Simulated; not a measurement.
# PtS2: a changed input and its effect

System: PtS2 (P1, 3 atoms in the cell).
Method of run A: DFT LDA+D3(BJ), scalar-relativistic, plane waves, PAW, PAW set soft_1, no spin polarisation.

The structure derives from an entry of the Crystallography Open Database. Text and figures count atoms from 1; the logs count them from 0 in places.

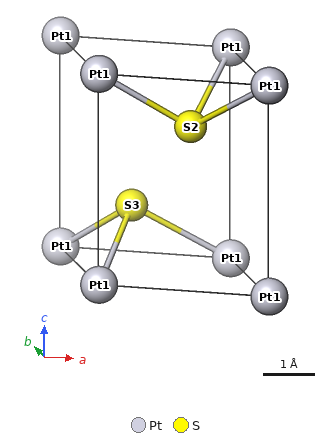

**Figure 1.** The structure as given in the input (ball-and-stick view of the cell of the calculation, set on other vectors, seen slightly off an axis; atoms are numbered from 1 in the order of the input).

Input file, run A:
```yaml
crystal:
  lattice:
    - [3.5383835745, 0.0, 0.0]
    - [-1.7691917873, 3.0643300639, 0.0]
    - [0.0, 0.0, 4.2854730947]
  atoms:
    - { symbol: Pt, position: [0.0055733742, 0.0, 0.0] }
    - { symbol: S, position: [0.2849213971, 0.6666666667, 0.2760594049] }
    - { symbol: S, position: [0.6811648122, 0.3333333333, 0.7239405951] }
basis:
  ecutwfc: 420
kpoints:
  mp_grid: { grid: [15, 15, 10] }
hamiltonian:
  xc: lda
  pseudopotentials: { kind: paw, paw: { folder: soft_1 } }
  dispersion: d3bj
scf:
  occupations: { method: gaussian, width: 0.15 }
output:
  forces: true
  stress: true
  eigenvalues: true
```

Command:
```bash
dft run input.yaml --threads 1 --pin off --max-ram 2048MiB --backend cpu --events-out ev --progress --plain --runs-dir out
```

Hardware: 1 thread of Arm Neoverse V2, 24 GiB of memory available, shared host.

Output, shortened to warnings, some set-up lines, iterations and results (run A):
```
Warning: [file] the record states the generating functional pbe (its physics header spells it `PBE`), which answers neither for hamiltonian.xc's functional nor for the lda family's — results may be inconsistent (PPs are generated against a specific XC)
Warning: [file] the record states the generating functional pbe (its physics header spells it `PBE`), which answers neither for hamiltonian.xc's functional nor for the lda family's — results may be inconsistent (PPs are generated against a specific XC)
Warning: the engine holds no damping parameters fitted to this dispersion correction and functional, so the run takes those fitted to pbe (hamiltonian.dispersion, under Limitations)
Basis set: ecut = 420 eV, 921 PW (Γ)
Symmetry: 1 space group operations
k-points: 1126 of 2250 (time reversal used)
Initial density: superposition of atomic densities (chi_scale 0.1, normalization cell, long waves kept (reshape's long-wave potential 0.00 eV rms))
[...]
SCF iter   1: F=—  HF=-13988.480724 eV  |F-HF|=—  |Δ(HF+E_count)|=         —  Δρ=7.81e-2  dr2=2.35e0  ethr=3.10e-3  ⟨swp⟩=6.1  Hψ=115854  notcnv=0
SCF iter   2: F=—  HF=-13987.985298 eV  |F-HF|=—  |Δ(HF+E_count)|=   4.95e-1  Δρ=2.73e-2  dr2=1.15e-1  ethr=3.10e-3  ⟨swp⟩=2.6  Hψ=45435  notcnv=0
SCF iter   3: F=—  HF=-13987.970861 eV  |F-HF|=—  |Δ(HF+E_count)|=   1.44e-2  Δρ=1.37e-2  dr2=3.66e-2  ethr=3.85e-4  ⟨swp⟩=1.0  Hψ=21500  notcnv=0
SCF iter   4: F=—  HF=-13987.963600 eV  |F-HF|=—  |Δ(HF+E_count)|=   7.26e-3  Δρ=1.49e-3  dr2=1.13e-3  ethr=1.22e-4  ⟨swp⟩=2.5  Hψ=30998  notcnv=0
SCF iter   5: F=—  HF=-13987.963478 eV  |F-HF|=—  |Δ(HF+E_count)|=   1.22e-4  Δρ=3.19e-4  dr2=5.18e-5  ethr=3.78e-6  ⟨swp⟩=2.7  Hψ=36481  notcnv=0
SCF iter   6: F=—  HF=-13987.963482 eV  |F-HF|=—  |Δ(HF+E_count)|=   3.60e-6  Δρ=7.79e-5  dr2=5.21e-6  ethr=1.73e-7  ⟨swp⟩=2.4  Hψ=35968  notcnv=0
SCF iter   7: F=—  HF=-13987.963481 eV  |F-HF|=—  |Δ(HF+E_count)|=   7.09e-7  Δρ=1.39e-5  dr2=1.16e-7  ethr=1.74e-8  ⟨swp⟩=2.3  Hψ=30928  notcnv=0
SCF iter   8: F=-13987.963481 eV  HF=-13987.963481 eV  |F-HF|=1.09e-8  |Δ(HF+E_count)|=   9.03e-9  Δρ=5.40e-6  dr2=2.13e-8  ethr=3.33e-10  ⟨swp⟩=7.0  Hψ=106579  notcnv=0
SCF 1 converged in 8 iterations: F = -13987.963481 eV  dr2 = 2.13e-8
SCF converged after 8 iterations
Free energy (F): -13987.963481 eV
Harris-Foulkes:  -13987.963481 eV  (|F-HF|=1.09e-8)
Internal energy: -13987.958826 eV  (E = F + TS)
E sigma→0 (E₀):  -13987.961153 eV
Entropy (-TS):   -0.004656 eV (-1.552 meV/atom)
Fermi energy:    14.222663 eV
--- Per-component energies (eV) ---
  E_band       = -240.349376
  E_kinetic    = 813.468018
  E_local      = -2501.993661  (includes V_loc(G=0)·N_el)
  E_nonlocal   = 282.396940
  E_hartree    = 975.638582
  E_xc         = -409.879790
  E_vxc        = -440.244410  (∫ρ·V_xc dr)
  E_paw        = -10360.941736  (= ΣΔE_a)
  E_vpaw       = -345.257129  (= ΣTr[D̂ρ^β])
  E_aug_tail   = 0.001068  (compensation charges beyond the density's cutoff)
  E_ewald      = -2785.898917
  E_disp       = -1.519632  (pairwise vdW)
  E_core_change = 0.770303  (= ΣΔE_core)
  E_smearing   = -0.004656  (= −TS)
  E_closure    = 0.000000  (closes the sum)
  Σ components = -13987.963481   (vs F -13987.963481, Δ=0.00e0)
--- Forces (eV/Å), atoms counted from 1 ---
  atom   1  Pt    -1.52557899     0.31087582    -0.35259189
  atom   2  S      1.91407974    -0.42109753     0.53899744
  atom   3  S     -0.38850250     0.11022001    -0.18638564
  max |Σ_I F_I| component: 1.99e-5 eV/Å
--- Stress (GPa, compression-positive) ---
        3.325288      -3.931425       6.850468
       -3.931425       1.168641      -1.752281
        6.850468      -1.752281       2.228806
  P = ⅓ Tr σ = 2.2409 GPa (22.409 kbar)
```

For run B the input was changed thus:
```diff
-basis:
-  ecutwfc: 420
+  hubbard: { sites: [{ species: Pt, l: d, u_eff: 1.0 }], double_counting: amf }
+  mixing: { algorithm: broyden, beta: 0.7 }
```

Predict how the results change.

The total energies belong to different models, so their difference says nothing on which is more stable or more accurate. The pressure goes from 2.24 to 2.40 GPa. The largest force goes from 2.033 to 2.085 eV/Å. The number of SCF iterations is the same.

Output, shortened to warnings, some set-up lines, iterations and results (run B):
```
Warning: [file] the record states the generating functional pbe (its physics header spells it `PBE`), which answers neither for hamiltonian.xc's functional nor for the lda family's — results may be inconsistent (PPs are generated against a specific XC)
Warning: [file] the record states the generating functional pbe (its physics header spells it `PBE`), which answers neither for hamiltonian.xc's functional nor for the lda family's — results may be inconsistent (PPs are generated against a specific XC)
Warning: the engine holds no damping parameters fitted to this dispersion correction and functional, so the run takes those fitted to pbe (hamiltonian.dispersion, under Limitations)
Basis set: ecut = 420 eV, 921 PW (Γ)
Symmetry: 1 space group operations
k-points: 1126 of 2250 (time reversal used)
Initial density: superposition of atomic densities (chi_scale 0.1, normalization cell, long waves of neutral atoms under a Hubbard term (reshape's long-wave potential 0.00 eV rms, cloud 2.41 Å wide))
[...]
SCF iter   1: F=—  HF=-13988.482486 eV  |F-HF|=—  |Δ(HF+E_count)|=         —  Δρ=7.82e-2  dr2=2.36e0  ethr=3.10e-3  ⟨swp⟩=6.1  Hψ=115854  notcnv=0
SCF iter   2: F=—  HF=-13988.101788 eV  |F-HF|=—  |Δ(HF+E_count)|=   3.81e-1  Δρ=2.55e-2  dr2=3.19e-1  ethr=3.10e-3  ⟨swp⟩=3.2  Hψ=49434  notcnv=0  κ⁻¹=1.0e0(r=1)
SCF iter   3: F=—  HF=-13988.053737 eV  |F-HF|=—  |Δ(HF+E_count)|=   4.81e-2  Δρ=1.04e-2  dr2=2.08e-2  ethr=1.06e-3  ⟨swp⟩=2.6  Hψ=39262  notcnv=0  κ⁻¹=9.1e-3(r=2)
SCF iter   4: F=—  HF=-13988.050486 eV  |F-HF|=—  |Δ(HF+E_count)|=   3.25e-3  Δρ=1.19e-3  dr2=1.16e-3  ethr=6.94e-5  ⟨swp⟩=2.4  Hψ=33816  notcnv=0  κ⁻¹=2.2e-4(r=3)
SCF iter   5: F=—  HF=-13988.050378 eV  |F-HF|=—  |Δ(HF+E_count)|=   1.08e-4  Δρ=4.74e-4  dr2=1.02e-4  ethr=3.87e-6  ⟨swp⟩=2.3  Hψ=32024  notcnv=0  κ⁻¹=1.8e-5(r=4)
SCF iter   6: F=—  HF=-13988.050364 eV  |F-HF|=—  |Δ(HF+E_count)|=   1.48e-5  Δρ=1.19e-4  dr2=5.94e-6  ethr=3.41e-7  ⟨swp⟩=2.3  Hψ=35033  notcnv=0  κ⁻¹=1.4e-6(r=5)
SCF iter   7: F=—  HF=-13988.050369 eV  |F-HF|=—  |Δ(HF+E_count)|=   5.57e-6  Δρ=2.30e-5  dr2=2.12e-7  ethr=1.98e-8  ⟨swp⟩=2.8  Hψ=39441  notcnv=0  κ⁻¹=5.7e-8(r=6)
SCF iter   8: F=-13988.050369 eV  HF=-13988.050369 eV  |F-HF|=1.39e-8  |Δ(HF+E_count)|=   1.81e-8  Δρ=8.33e-6  dr2=3.75e-8  ethr=3.33e-10  ⟨swp⟩=6.5  Hψ=105134  notcnv=0
SCF 1 converged in 8 iterations: F = -13988.050369 eV  dr2 = 3.75e-8
SCF converged after 8 iterations
Stability not checked: this state was not tested for a lower state beside it, because the mixer in use, unlike msr1, does not test its closes by its own steps (another_mixer; see scf.mixing.algorithm and scf.lower_state_search)
Free energy (F): -13988.050369 eV
Harris-Foulkes:  -13988.050369 eV  (|F-HF|=1.39e-8)
Internal energy: -13988.046099 eV  (E = F + TS)
E sigma→0 (E₀):  -13988.048234 eV
Entropy (-TS):   -0.004270 eV (-1.423 meV/atom)
Fermi energy:    14.246493 eV
--- Per-component energies (eV) ---
  E_band       = -241.175107
  E_kinetic    = 813.379980
  E_local      = -2501.221075  (includes V_loc(G=0)·N_el)
  E_nonlocal   = 282.346034
  E_hartree    = 974.981590
  E_xc         = -409.897045
  E_vxc        = -440.264182  (∫ρ·V_xc dr)
  E_hubbard    = -0.089533  (on-site DFT+U / exact-exchange correction)
  E_vhub       = -0.179082  (the Hubbard potential's part of the band-sum identity)
  E_paw        = -10360.898872  (= ΣΔE_a)
  E_vpaw       = -345.196682  (= ΣTr[D̂ρ^β])
  E_aug_tail   = 0.001067  (compensation charges beyond the density's cutoff)
  E_ewald      = -2785.898917
  E_disp       = -1.519632  (pairwise vdW)
  E_core_change = 0.770303  (= ΣΔE_core)
  E_smearing   = -0.004270  (= −TS)
  E_closure    = 0.000000  (closes the sum)
  Σ components = -13988.050369   (vs F -13988.050369, Δ=0.00e0)
DFT+U double counting: amf (around mean field; hamiltonian.hubbard.double_counting)
--- Forces (eV/Å), atoms counted from 1 ---
  atom   1  Pt    -1.54897772     0.31712324    -0.35993590
  atom   2  S      1.96674379    -0.42464107     0.54624877
  atom   3  S     -0.41777499     0.10752111    -0.18631573
  max |Σ_I F_I| component: 8.93e-6 eV/Å
--- Stress (GPa, compression-positive) ---
        3.415966      -4.034395       7.057146
       -4.034395       1.252831      -1.787049
        7.057147      -1.787050       2.535095
  P = ⅓ Tr σ = 2.4013 GPa (24.013 kbar)
Occupation matrices written to [file]
```

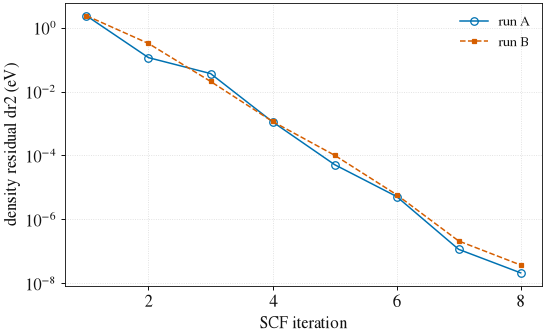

**Figure 2.** Convergence of the two runs: density residual dr2 against the SCF iteration. Run A takes 8 iterations in all, and run B takes 8.

The two runs side by side:

| quantity | run A | run B |
| --- | --- | --- |
| outcome | converged | converged |
| free energy per atom (eV) | −4662.6545 | −4662.6835 |
| energy per atom, smearing taken to zero (eV) | −4662.6537 | −4662.6827 |
| gap on the mesh (eV) | 0.00 | 0.00 |
| pressure (GPa) | 2.24 | 2.40 |
| largest force (eV/Å) | 2.033 | 2.085 |
| SCF iterations | 8 | 8 |
| irreducible k-points | 1126 | 1126 |
| plane waves at Γ | 921 | 921 |
| wall time (shared host) | 70 s | 90 s |

For both runs: Warnings: the PAW datasets were made with another functional; the dispersion correction has no parameters fitted for this combination and takes those fitted for PBE. Spin–orbit coupling is left out, which matters for Pt.
